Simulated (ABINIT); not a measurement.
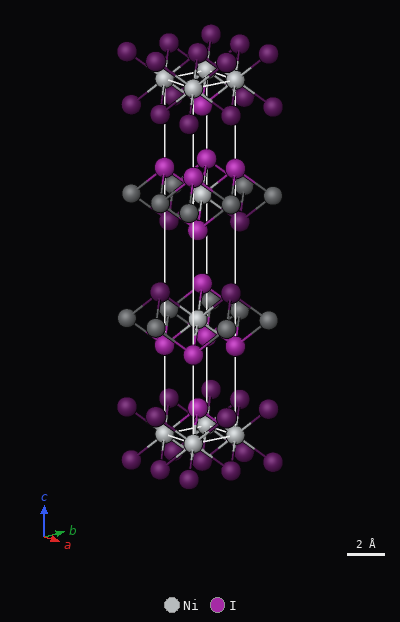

**Figure 1.** The input geometry (ball-and-stick view of the cell 3 times as large as that of the calculation, set on its symmetry axes, seen slightly off an axis; neighbours outside the cell are drawn fainter). An atom can appear more than once, as a periodic image. Near neighbours in the periodic cell (some may lie outside the picture): Ni has 6 I at 2.78 Å; I has 3 Ni at 2.78 Å.

# Hubbard response calculation of NiI$_{2}$ (part 1 of 2)

- system: NiI$_{2}$ (R-3m, 3 atoms in the cell)
- method: Kohn-Sham DFT of a periodic cell, PBEsol, DFT+U, unnamed-code PAW PBE default generated set, frozen core (ABINIT 10.8.3)

The structure derives from an entry of the Crystallography Open Database. The run did not end well.

### Input file
```
# Datasets
ndtset 4

# Pseudopotentials
pp_dirpath "./"
pseudos "Ni.GGA_PBE-dft.xml, I.GGA_PBE-dft.xml"

# Structure
structure "poscar:POSCAR"
natom 3

# Plane-wave basis
ecut 419.055348 eV
pawecutdg 30.8
pawxcdev 0

# k points
kptopt 2
ngkpt 4 4 4
nshiftk 1
shiftk 0.0 0.0 0.0

# Exchange and correlation
ixc -116133

# Bands and occupations
nband 32
occopt 3
tsmear 0.00183747

# Spin
nsppol 2
spinat
     0.0000000000     0.0000000000     1.0000000000
     0.0000000000     0.0000000000     0.0000000000
     0.0000000000     0.0000000000     0.0000000000
nsym 1

# DFT+U
usepawu 1
lpawu 2 -1
upawu 4.0 0.0 eV
jpawu 0.0 0.0 eV
dmatpuopt 2

# SCF cycle
nstep 120
tolvrs 1.0e-9

# Output
prteig 0
prtebands 0
prtden 0
prtwf 0

# Linear response
irdwfk 1
macro_uj 1
pawujat 1
pawujv1 -0.15 eV
pawujv2 -0.05 eV
pawujv3 0.05 eV
pawujv4 0.15 eV
```

### File POSCAR
```
NiI2
1.0
    1.9460000000      1.1235236238      6.5446666667
   -1.9460000000      1.1235236238      6.5446666667
    0.0000000000     -2.2470472477      6.5446666667
Ni I
1 2
Direct
    0.0000000000      0.0000000000      0.0000000000  Ni
    0.7500000000      0.7500000000      0.7500000000  I
    0.2500000000      0.2500000000      0.2500000000  I
```

### File gs.abi
```
# Pseudopotentials
pp_dirpath "./"
pseudos "Ni.GGA_PBE-dft.xml, I.GGA_PBE-dft.xml"

# Structure
structure "poscar:POSCAR"
natom 3

# Plane-wave basis
ecut 419.055348 eV
pawecutdg 30.8
pawxcdev 0

# k points
kptopt 2
ngkpt 4 4 4
nshiftk 1
shiftk 0.0 0.0 0.0

# Exchange and correlation
ixc -116133

# Bands and occupations
nband 32
occopt 3
tsmear 0.00183747

# Spin
nsppol 2
spinat
     0.0000000000     0.0000000000     1.0000000000
     0.0000000000     0.0000000000     0.0000000000
     0.0000000000     0.0000000000     0.0000000000
nsym 1

# DFT+U
usepawu 1
lpawu 2 -1
upawu 4.0 0.0 eV
jpawu 0.0 0.0 eV
dmatpuopt 2

# SCF cycle
nstep 120
tolvrs 1.0e-9

# Output
prteig 0
prtebands 0
prtden 0
```

Launched with:
```bash
abinit gs.abi > log 2>&1
ln -s gso_WFK runi_DS1_WFK
ln -s gso_WFK runi_DS2_WFK
ln -s gso_WFK runi_DS3_WFK
ln -s gso_WFK runi_DS4_WFK
abinit run.abi > log 2>&1
```

### What the program printed
```
.Version 10.8.3 of ABINIT
 DATASET    1 : space group P1 (#  1); Bravais aP (primitive triclinic)
================================================================================
 Values of the parameters that define the memory need for DATASET  1.
     intxc =       0    ionmov =       0      iscf =      17    lmnmax =      32
     lnmax =       9     mgfft =      48  mpssoang =       4    mqgrid =    3001
     natom =       3  nloc_mem =       2    nspden =       2   nspinor =       1
    nsppol =       2      nsym =       1    n1xccc =       1    ntypat =       2
    occopt =       3   xclevel =       2
       mpw =        1687          nfft =      110592          nkpt =          36
 PAW method is used; the additional fine FFT grid is defined by:
   mgfftf=        72    nfftf =    373248
================================================================================
================================================================================

 DATASET    2 : space group P1 (#  1); Bravais aP (primitive triclinic)
================================================================================
 Values of the parameters that define the memory need for DATASET  2.
     intxc =       0    ionmov =       0      iscf =      17    lmnmax =      32
     lnmax =       9     mgfft =      48  mpssoang =       4    mqgrid =    3001
     natom =       3  nloc_mem =       2    nspden =       2   nspinor =       1
    nsppol =       2      nsym =       1    n1xccc =       1    ntypat =       2
    occopt =       3   xclevel =       2
       mpw =        1687          nfft =      110592          nkpt =          36
 PAW method is used; the additional fine FFT grid is defined by:
   mgfftf=        72    nfftf =    373248
================================================================================
================================================================================

 DATASET    3 : space group P1 (#  1); Bravais aP (primitive triclinic)
================================================================================
 Values of the parameters that define the memory need for DATASET  3.
     intxc =       0    ionmov =       0      iscf =      17    lmnmax =      32
     lnmax =       9     mgfft =      48  mpssoang =       4    mqgrid =    3001
     natom =       3  nloc_mem =       2    nspden =       2   nspinor =       1
    nsppol =       2      nsym =       1    n1xccc =       1    ntypat =       2
    occopt =       3   xclevel =       2
       mpw =        1687          nfft =      110592          nkpt =          36
 PAW method is used; the additional fine FFT grid is defined by:
   mgfftf=        72    nfftf =    373248
================================================================================
================================================================================

 DATASET    4 : space group P1 (#  1); Bravais aP (primitive triclinic)
================================================================================
 Values of the parameters that define the memory need for DATASET  4.
     intxc =       0    ionmov =       0      iscf =      17    lmnmax =      32
     lnmax =       9     mgfft =      48  mpssoang =       4    mqgrid =    3001
     natom =       3  nloc_mem =       2    nspden =       2   nspinor =       1
    nsppol =       2      nsym =       1    n1xccc =       1    ntypat =       2
    occopt =       3   xclevel =       2
       mpw =        1687          nfft =      110592          nkpt =          36
 PAW method is used; the additional fine FFT grid is defined by:
   mgfftf=        72    nfftf =    373248
================================================================================
================================================================================

--------------------------------------------------------------------------------
------------- Echo of variables that govern the present computation ------------
--------------------------------------------------------------------------------
 -outvars: echo values of preprocessed input variables --------
            acell      1.0000000000E+00  1.0000000000E+00  1.0000000000E+00 Bohr
              amu      5.86900000E+01  1.26904470E+02
         atvshift1      -0.00551   -0.00551   -0.00551   -0.00551   -0.00551
                        -0.00551   -0.00551   -0.00551   -0.00551   -0.00551
                         0.00000    0.00000    0.00000    0.00000    0.00000
                         0.00000    0.00000    0.00000    0.00000    0.00000
                         0.00000    0.00000    0.00000    0.00000    0.00000
                         0.00000    0.00000    0.00000    0.00000    0.00000
         atvshift2      -0.00184   -0.00184   -0.00184   -0.00184   -0.00184
                        -0.00184   -0.00184   -0.00184   -0.00184   -0.00184
                         0.00000    0.00000    0.00000    0.00000    0.00000
                         0.00000    0.00000    0.00000    0.00000    0.00000
                         0.00000    0.00000    0.00000    0.00000    0.00000
                         0.00000    0.00000    0.00000    0.00000    0.00000
         atvshift3       0.00184    0.00184    0.00184    0.00184    0.00184
                         0.00184    0.00184    0.00184    0.00184    0.00184
                         0.00000    0.00000    0.00000    0.00000    0.00000
                         0.00000    0.00000    0.00000    0.00000    0.00000
                         0.00000    0.00000    0.00000    0.00000    0.00000
                         0.00000    0.00000    0.00000    0.00000    0.00000
         atvshift4       0.00551    0.00551    0.00551    0.00551    0.00551
                         0.00551    0.00551    0.00551    0.00551    0.00551
                         0.00000    0.00000    0.00000    0.00000    0.00000
                         0.00000    0.00000    0.00000    0.00000    0.00000
                         0.00000    0.00000    0.00000    0.00000    0.00000
                         0.00000    0.00000    0.00000    0.00000    0.00000
           diemix      4.50000000E-01
             ecut      1.54000000E+01 Hartree
           irdwfk           1
              ixc     -116133
           jdtset        1    2    3    4
           kptopt           2
         kptrlatt        4    0    0      0    4    0      0    0    4
          kptrlen      2.94192563E+01
            lpawu           2      -1
         macro_uj        1
            natom           3
            nband          32
        natvshift        5
           ndtset           4
            ngfft          48      48      48
          ngfftdg          72      72      72
             nkpt          36
           nspden           2
           nsppol           2
            nstep         120
             nsym           1
           ntypat           2
           occopt           3
        pawecutdg      3.08000000E+01 Hartree
           pawujv1    -5.5123983263E-03 Hartree
           pawujv2    -1.8374661088E-03 Hartree
           pawujv3     1.8374661088E-03 Hartree
           pawujv4     5.5123983263E-03 Hartree
         pawxcdev           0
           prtden           0
        prtebands           0
           prteig           0
            prtwf           0
            rprim      3.6774070410E+00  2.1231519450E+00  1.2367627585E+01
                      -3.6774070410E+00  2.1231519450E+00  1.2367627585E+01
                       0.0000000000E+00 -4.2463038901E+00  1.2367627585E+01
          spgroup           1
           spinat      0.0000000000E+00  0.0000000000E+00  1.0000000000E+00
                       0.0000000000E+00  0.0000000000E+00  0.0000000000E+00
                       0.0000000000E+00  0.0000000000E+00  0.0000000000E+00
           tolvrs      1.00000000E-09
           tsmear      1.83747000E-03 Hartree
            typat      1  2  2
            upawu      1.46997289E-01  0.00000000E+00 Hartree
          usepawu           1
           useylm           1
           xangst      0.0000000000E+00  0.0000000000E+00  0.0000000000E+00
                      -5.8750472325E-17 -7.5000382967E-11  1.4725500000E+01
                       4.7381221773E-18 -2.5000143621E-11  4.9085000000E+00
            xcart      0.0000000000E+00  0.0000000000E+00  0.0000000000E+00
                      -1.1102230246E-16 -1.4173018315E-10  2.7827162067E+01
                       8.9537532661E-18 -4.7243424553E-11  9.2757206891E+00
             xred      0.0000000000E+00  0.0000000000E+00  0.0000000000E+00
                       7.5000000000E-01  7.5000000000E-01  7.5000000000E-01
                       2.5000000000E-01  2.5000000000E-01  2.5000000000E-01
            znucl       28.00000   53.00000

================================================================================

 chkinp: Checking input parameters for consistency, jdtset=   1.

 chkinp: Checking input parameters for consistency, jdtset=   2.

 chkinp: Checking input parameters for consistency, jdtset=   3.

 chkinp: Checking input parameters for consistency, jdtset=   4.

================================================================================
== DATASET  1 ==================================================================

--- !DatasetInfo
iteration_state: {dtset: 1, }
dimensions: {natom: 3, nkpt: 36, mband: 32, nsppol: 2, nspinor: 1, nspden: 2, mpw: 1687, }
cutoff_energies: {ecut:  15.4, pawecutdg:  30.8, }
electrons: {nelect:   5.20000000E+01, charge:   0.00000000E+00, occopt:   3.00000000E+00, tsmear:   1.83747000E-03, }
meta: {optdriver: 0, ionmov: 0, optcell: 0, iscf: 17, paral_kgb: 0, }
...

 Real(R)+Recip(G) space primitive vectors, cartesian coordinates (Bohr,Bohr^-1):
 R(1)=  3.6774070  2.1231519 12.3676276  G(1)=  0.1359654  0.0784996  0.0269521
 R(2)= -3.6774070  2.1231519 12.3676276  G(2)= -0.1359654  0.0784996  0.0269521
 R(3)=  0.0000000 -4.2463039 12.3676276  G(3)=  0.0000000 -0.1569993  0.0269521
 Unit cell volume ucvol=  5.7937590E+02 bohr^3
 Angles (23,13,12)=  3.26669154E+01  3.26669154E+01  3.26669154E+01 degrees

 Coarse grid specifications (used for wave-functions):

 getcut: wavevector=  0.0000  0.0000  0.0000  ngfft=  48  48  48
         ecut(hartree)=     15.400   => boxcut(ratio)=   2.07828

 Fine grid specifications (used for densities):

 getcut: wavevector=  0.0000  0.0000  0.0000  ngfft=  72  72  72
         ecut(hartree)=     30.800   => boxcut(ratio)=   2.20435

 getcut : COMMENT -
  Note that boxcut > 2.2 ; recall that boxcut=Gcut(box)/Gcut(sphere) = 2
  is sufficient for exact treatment of convolution.
  Such a large boxcut is a waste : you could raise ecut
  e.g. ecut=   37.415645 Hartrees makes boxcut=2

--- Pseudopotential description ------------------------------------------------
- pspini: atom type   1  psp file is ./Ni.GGA_PBE-dft.xml
 Pseudopotential format is: paw10
 basis_size (lnmax)=  9 (lmn_size= 31), orbitals=   0   0   0   1   1   2   2   2   3
 Spheres core radius: rc_sph= 2.61160150
 Shapefunction is NUMERIC type: directly read from atomic data file
 Radius for shape functions =  2.61160150
 Compensation charge density is not taken into account in XC energy/potential

- pspini: atom type   2  psp file is ./I.GGA_PBE-dft.xml
 Pseudopotential format is: paw10
 basis_size (lnmax)=  8 (lmn_size= 32), orbitals=   0   0   1   1   2   2   3   3
 Spheres core radius: rc_sph= 2.63805767
 Shapefunction is NUMERIC type: directly read from atomic data file
 Radius for shape functions =  2.63805767
 Compensation charge density is not taken into account in XC energy/potential

   7.74682753E+03                                ecore*ucvol(ha*bohr**3)
--------------------------------------------------------------------------------

-inwffil : will read wavefunctions from disk file runi_DS1_WFK
```

The ABINIT run behind this (3 atoms in its input) was stopped at its time limit.
